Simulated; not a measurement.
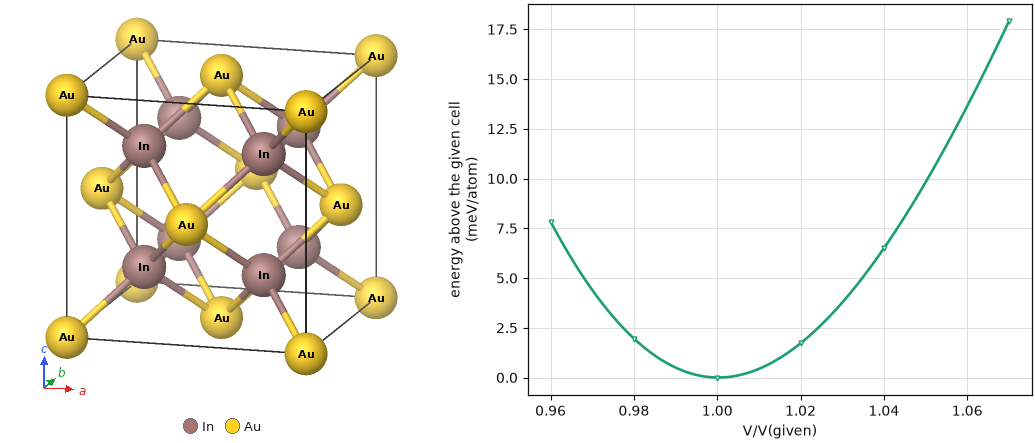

The figure shows the energy above the given cell against V/V(given) for In₂Au, space group Fm-3m (No. 225). The conventional cell is drawn beside the plot.

The given structure:
```
In Au
1.0
     0.00000    3.33031    3.33031
     3.33031    0.00000    3.33031
     3.33031    3.33031    0.00000
In Au
2 1
Direct
  0.25000 0.25000 0.25000
  0.75000 0.75000 0.75000
  0.00000 0.00000 0.00000
```

Method: plane-wave density functional theory, PAW datasets, Gaussian smearing 0.05 eV: equation of state, the given cell scaled in volume with shape and atoms relaxed at each volume. Level: PBE, spin-orbit.

- PAW set: soft_2
- wave cutoff: 420 eV
- k mesh: 10×10×10
- symmetry use: detected

V(given) is 24.62 Å³/atom.

From this curve and the settings, what does the calculation give for the pressure at the same points?

The pressure falls from 2.549 GPa at V/V(given) 0.96 to −3.027 GPa at 1.07, and changes sign near 1.00.

```json
{"V/V(given)": "0.96", "pressure (GPa)": "2.549"}
{"V/V(given)": "0.98", "pressure (GPa)": "1.245"}
{"V/V(given)": "1.00", "pressure (GPa)": "0.019"}
{"V/V(given)": "1.02", "pressure (GPa)": "-1.073"}
{"V/V(given)": "1.04", "pressure (GPa)": "-1.931"}
{"V/V(given)": "1.07", "pressure (GPa)": "-3.027"}
```

Cost: 6 of the runs behind this (inputs of 3 atoms) needed 14 to 91 s of wall time each (median 14 s), on 4 threads of Arm Neoverse V2. Launch command: `dft run input.yaml --threads 4 --pin off --max-ram 7168MiB --backend cpu --events-out ev --progress --plain --runs-dir out`. The hosts were shared, and the program was a development build.
